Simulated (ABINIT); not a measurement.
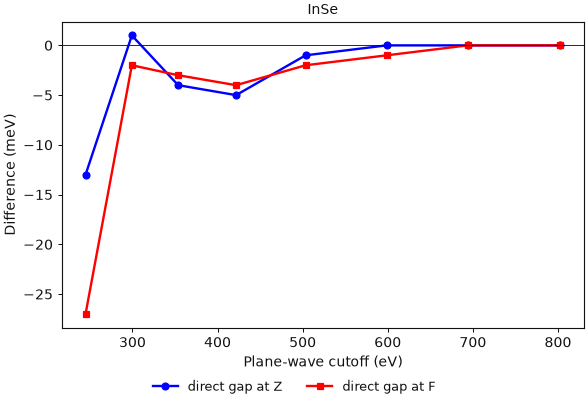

Gaps of InSe, space group P1, 4 atoms in the cell, atoms moved at random, drawn with an rms of 0.05 Å (a = 8.75 Å, b = 8.75 Å, c = 8.75 Å, α = 26.43°, β = 26.43°, γ = 26.43°) as the plane-wave cutoff is raised, all else fixed. The plot shows differences from the last run. In reduced coordinates of the cell that was run, Z is (0.5, 0.5, 0.5) and F is (0.5, 0.5, 0). Method: PBE, JTH PAW PBE v2.0, no spin polarisation, no spin-orbit coupling, 4×4×4 k mesh, Methfessel-Paxton smearing of 0.05 eV (ABINIT).

How well are these gaps converged with the plane-wave cutoff?

The direct gap at Z starts −13 meV from the last run and stays within 10 meV of it from 299.3 eV on. The direct gap at F starts −27 meV from the last run and stays within 10 meV of it from 299.3 eV on.

```csv
plane-wave cutoff,direct gap at Z (eV),direct gap at F (eV)
244.9 eV,0.511,2.645
299.3 eV,0.525,2.670
353.7 eV,0.520,2.669
421.8 eV,0.519,2.668
503.4 eV,0.523,2.670
598.7 eV,0.524,2.671
693.9 eV,0.524,2.672
802.7 eV,0.524,2.672
```

The k mesh is coarse (spacing up to 0.46 Å⁻¹), so the values aren't converged. Spin-orbit coupling is left out, which matters for In and Se. LDA, GGA and most meta-GGA functionals understate gaps.

Run times: 8 timed runs behind this (PBE single point; inputs of 4 atoms) took 2.1 to 16 min of wall time each (median 5.9 min), on one thread of Arm Neoverse V1. Launch command: `abinit run.abi > log 2>&1`. The hosts were shared with other jobs, which can slow a run.
